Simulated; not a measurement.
Single-point calculation, with input and output: MgO2

- system: MgO2 (R-3m, 3 atoms in the cell)
- method: DFT r2SCAN, scalar-relativistic, plane waves, PAW, no spin polarisation

The structure derives from a Materials Project entry. It belongs to a series of runs on one base structure; here: strain -0.040 along x and y, +0.080 along z, atoms carried along. Figures and captions count atoms from 1; the log counts them from 0 in places.

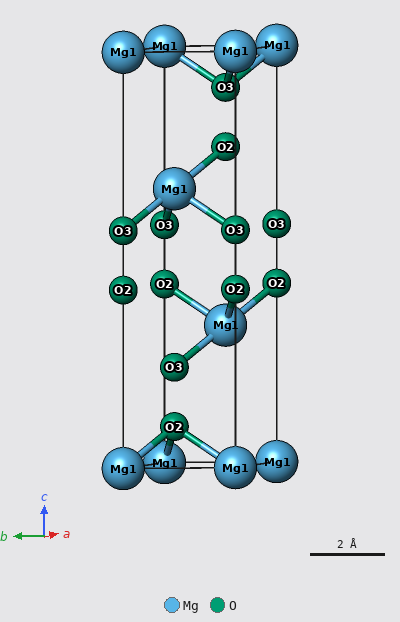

**Figure 1.** The structure as given in the input (ball-and-stick view of the cell 3 times as large as that of the calculation, set on its symmetry axes, seen at an oblique angle; atoms are numbered from 1 in the order of the input). An atom can appear more than once, as a periodic image.

Results in brief

```csv
quantity,value
outcome,converged
space group (tolerance 0.01 Å),R-3m (166)
electrons treated,22
free energy,−3063.3409 eV
Fermi energy,6.099 eV
gap on the k-point mesh,1.26 eV
pressure,−9.14 GPa
largest force (length of the vector),1.848 eV/Å
hardware,"1 thread of Intel Xeon (Sapphire Rapids), 32 GiB of memory available, shared host"
wall time,14 s
peak memory,0.56 GiB
```

Input file
```yaml
crystal:
  lattice:
    - [1.5405705754, 0.8894488364, 3.7734971849]
    - [-1.5405705754, 0.8894488364, 3.7734971849]
    - [0.0, -1.7788976728, 3.7734971849]
  atoms:
    - { symbol: Mg, position: [0.0, 0.0, 0.0] }
    - { symbol: O, position: [0.428786, 0.428786, 0.428786] }
    - { symbol: O, position: [0.571214, 0.571214, 0.571214] }
basis:
  ecutwfc: 500
kpoints:
  mp_grid: { grid: [12, 12, 12] }
hamiltonian:
  xc: r2scan
scf:
  occupations: { method: gaussian, width: 0.05 }
output:
  forces: true
  stress: true
  eigenvalues: true
  write_density: true
  write_potential: true
  elf: true
  volumetric_format: npy
```

Launched with:
```bash
dft run input.yaml --threads 1 --pin off --max-ram 2560MiB --backend cpu --events-out ev --progress --plain --runs-dir out
```

Output
```
Engine: dft, x86_64-unknown-linux-gnu
Pseudopotentials: kind: paw
Pseudopotential: Mg, paw, valence charge 10, recommended cutoff 500 eV (meta_gga), Mg.paw
Pseudopotential: O, paw, valence charge 6, recommended cutoff 500 eV (meta_gga), O.paw
Functional definition: r2SCAN
  parameter k0 = 0.174
  parameter k1 = 0.065
  parameter a1 = 4.9479
  exchange = r2scan_x(k0 = k0, k1 = k1, a1 = a1)
  correlation = r2scan_c
Crystal: 3 atoms, lattice volume = 31.024 Å³
Basis set: ecut = 500 eV, 799 PW (Γ), exchange–correlation on 128×128×128 points (64 copies of the dense FFT grid, shifted against one another)
Bands: 15, of which v1, the nominal top of the filled ones, is band 11 counted from 1 (10 counted from 0)
Symmetry: 12 space group operations
Space group: R-3m (ITA 166), of the structure as read, at distance tolerance 3.1e-5 Å
k-points: 189 of 1728
Non-local potential: Mg, projectors of the file, l = 0: 3, l = 1: 2, l = 2: 1
Non-local potential: O, projectors of the file, l = 0: 2, l = 1: 2, l = 2: 1
PAW form: soft (Blöchl's): semilocal exchange-correlation on the pseudo side does not see the compensation charge
PAW frozen core: Mg, regenerated for the run's functional (the file was generated under x = pbe(κ = 0.804, μ = 0.2195149727645171), c = pbe(β = 0.06672455060314922))
PAW frozen core: O, regenerated for the run's functional (the file was generated under x = pbe(κ = 0.804, μ = 0.2195149727645171), c = pbe(β = 0.06672455060314922))
PAW one-centre angular grid: Mg, 302 points (default); XC on 224 Gauss nodes
PAW one-centre angular grid: O, 302 points (default); XC on 160 Gauss nodes
Initial density: superposition of atomic densities (neutral atoms: chi_scale 0, normalization atom), corrected by the library's trained network
Initial wavefunctions: pseudopotential atomic-orbital guess
Functional: x = r2scan, c = r2scan; τ floored in thin density (d = 2e-4 eV/Å³)
SCF iter   1: F=—  HF=-3063.268175 eV  |F-HF|=—  |Δ(HF+E_count)|=         —  Δρ=1.26e-2  dr2=1.58e-2  dr2_τ=1.11e-1  ethr=1.77e-3  ⟨swp⟩=5.5  Hψ=15531  notcnv=0
preconditioner: auto → none  [insulator: Δε(μ)=1.233 eV  Ē_g=17.366 eV  σ=0.050 eV  W_gap=1.00  n_scr=8 (ndim 8)  ℏωp=24.9 eV  f_vac=0.033  D(μ)=0.00/eV (n_scr^D=0)  ε∞_Penn≈3.1]
SCF iter   2: F=—  HF=-3063.340709 eV  |F-HF|=—  |Δ(HF+E_count)|=   7.25e-2  Δρ=6.08e-3  dr2=3.65e-3  dr2_τ=2.82e-4  ethr=7.17e-5  ⟨swp⟩=2.1  Hψ=7016  notcnv=0
SCF iter   3: F=—  HF=-3063.340938 eV  |F-HF|=—  |Δ(HF+E_count)|=   2.29e-4  Δρ=8.58e-4  dr2=1.18e-4  dr2_τ=1.25e-5  ethr=1.66e-5  ⟨swp⟩=2.6  Hψ=4940  notcnv=0
SCF iter   4: F=—  HF=-3063.340925 eV  |F-HF|=—  |Δ(HF+E_count)|=   1.28e-5  Δρ=3.50e-4  dr2=2.59e-5  dr2_τ=5.03e-6  ethr=5.38e-7  ⟨swp⟩=2.0  Hψ=4050  notcnv=0
SCF iter   5: F=—  HF=-3063.340919 eV  |F-HF|=—  |Δ(HF+E_count)|=   5.86e-6  Δρ=7.39e-5  dr2=4.77e-7  dr2_τ=9.37e-8  ethr=1.18e-7  ⟨swp⟩=2.0  Hψ=3839  notcnv=0
SCF iter   6: F=-3063.340920 eV  HF=-3063.340920 eV  |F-HF|=3.57e-9  |Δ(HF+E_count)|=   4.14e-7  Δρ=1.50e-5  dr2=2.63e-8  dr2_τ=4.48e-9  ethr=4.55e-10  ⟨swp⟩=9.2  Hψ=20869  notcnv=0
SCF 1 converged in 6 iterations: F = -3063.340920 eV  dr2 = 2.63e-8
  greatest PAW one-centre occupation: 1.000 electrons in one spin orbital (limit 2), on the Mg atom at site 0 (counted from 0), in its partial waves of l = 0
```

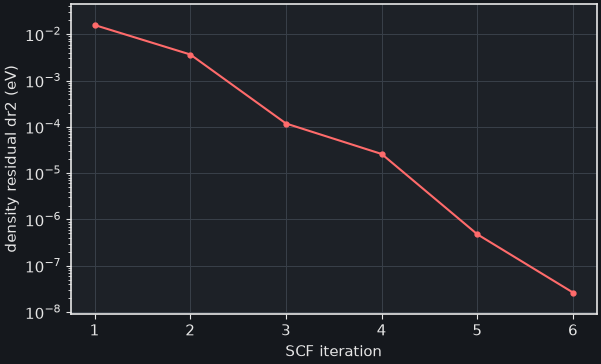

**Figure 2.** Convergence of the self-consistent field: density residual dr2 against the SCF iteration. The residual falls at every step.

```
SCF converged after 6 iterations
Free energy (F): -3063.340920 eV
Harris-Foulkes:  -3063.340920 eV  (|F-HF|=3.57e-9)
Internal energy: -3063.340920 eV  (E = F + TS)
E sigma→0 (E₀):  -3063.340920 eV
Fermi energy:    6.099177 eV
--- Per-component energies (eV) ---
  E_band       = -380.911391
  E_kinetic    = 424.728667
  E_local      = -2134.285301  (includes V_loc(G=0)·N_el)
  E_nonlocal   = 190.795743
  E_hartree    = 743.314704
  E_xc         = -173.300799
  E_vxc        = -250.461199  (∫ρ·V_xc dr)
  E_paw        = -614.717404  (= ΣΔE_a)
  E_vpaw       = -114.890901  (= ΣTr[D̂ρ^β])
  E_aug_tail   = 0.001988  (compensation charges beyond the density's cutoff)
  E_vtau       = 16.569705  (kinetic-family band-sum trace: ∫τ·v_τ [+ j·A + Jᵃ·Aᵃ] dr)
  E_ewald      = -1499.788428
  E_core_change = -0.090090  (= ΣΔE_core)
  E_smearing   = -0.000000  (= −TS)
  E_closure    = 0.000000  (closes the sum)
  Σ components = -3063.340920   (vs F -3063.340920, Δ=0.00e0)
--- Forces (eV/Å), atoms counted from 1 ---
  atom   1  Mg     0.00000000     0.00000000    -0.00000000
  atom   2  O      0.00000000    -0.00000000     1.84808072
  atom   3  O      0.00000000     0.00000000    -1.84808072
  max |Σ_I F_I| component: 4.93e-32 eV/Å
--- Stress (GPa, compression-positive) ---
        6.077673       0.000000      -0.000000
        0.000000       6.077673       0.000000
       -0.000000       0.000000     -39.564065
  P = ⅓ Tr σ = -9.1362 GPa (-91.362 kbar)
--- Band table (eV; the first three rows and the last of 189) ---
  k-point 0: bands = ["-70.2828", "-35.3964", "-35.3964", "-35.3620", "-15.5405", "-10.5049", "-1.4984", "3.0678", "3.0678", "4.8208", "4.8208", "9.7026", "11.9555", "18.1431", "19.7278"]
  k-point 1: bands = ["-70.2826", "-35.3997", "-35.3971", "-35.3614", "-15.4987", "-10.5104", "-1.4408", "2.8350", "3.0357", "4.7281", "4.7896", "9.6620", "12.2746", "18.2303", "19.8207"]
  k-point 2: bands = ["-70.2819", "-35.4088", "-35.3990", "-35.3597", "-15.3820", "-10.5262", "-1.2817", "2.2460", "2.9495", "4.5000", "4.7053", "9.5481", "13.0892", "18.4472", "20.0024"]
  k-point 188: bands = ["-70.2828", "-35.3964", "-35.3964", "-35.3643", "-14.9782", "-11.8261", "1.0478", "2.6073", "2.6073", "5.4681", "5.4681", "6.7289", "12.7167", "15.7556", "22.6315"]
```

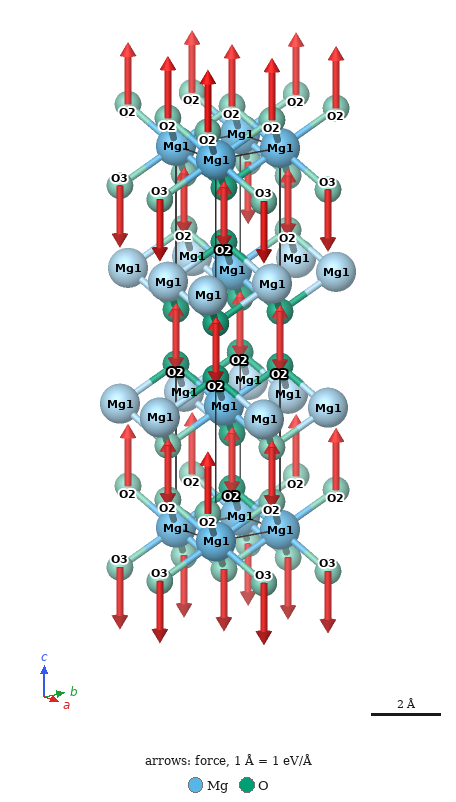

**Figure 3.** Forces on the atoms as red arrows (ball-and-stick view of the cell 3 times as large as that of the calculation, set on its symmetry axes, seen slightly off an axis; neighbours outside the cell are drawn fainter; atoms are numbered from 1 in the order of the input). The largest act on O2, O3 (1.85 eV/Å). The geometry is not a stationary point of this energy.

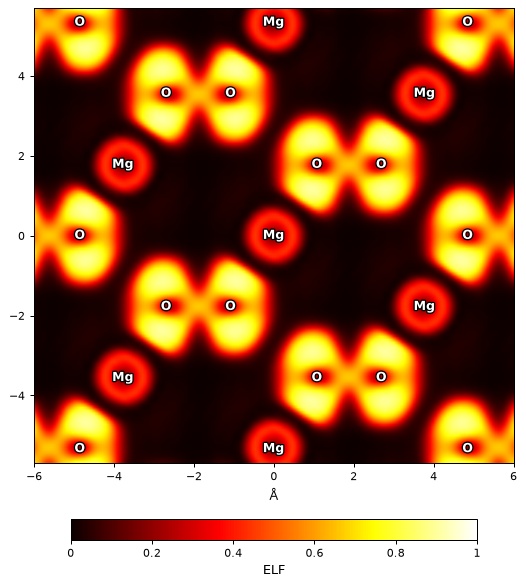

**Figure 4.** Electron localisation function on the (110) plane of the conventional cell. Mg–O (2.08 Å): the ELF is about 0.35 at the midpoint, which marks a largely ionic contact. The plotted fields are those of the smooth pseudo-waves, so they aren't physical inside the PAW spheres.

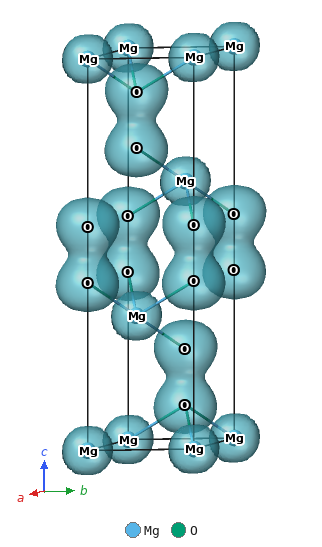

**Figure 5.** Isosurface of the valence pseudo-density at 0.5 e/Å³ (cyan), seen at an oblique angle. Sticks mark near contacts. The outline is the cell set on symmetry axes. At this value the density breaks into separate islands; it holds about 85 % of the electrons treated as valence (semicore included). It is pinched off along the Mg–O (2.08 Å) contacts. On the grid the lowest density along these lines, outside the cores, is 0.28 e/Å³ (Mg–O, 2.08 Å).
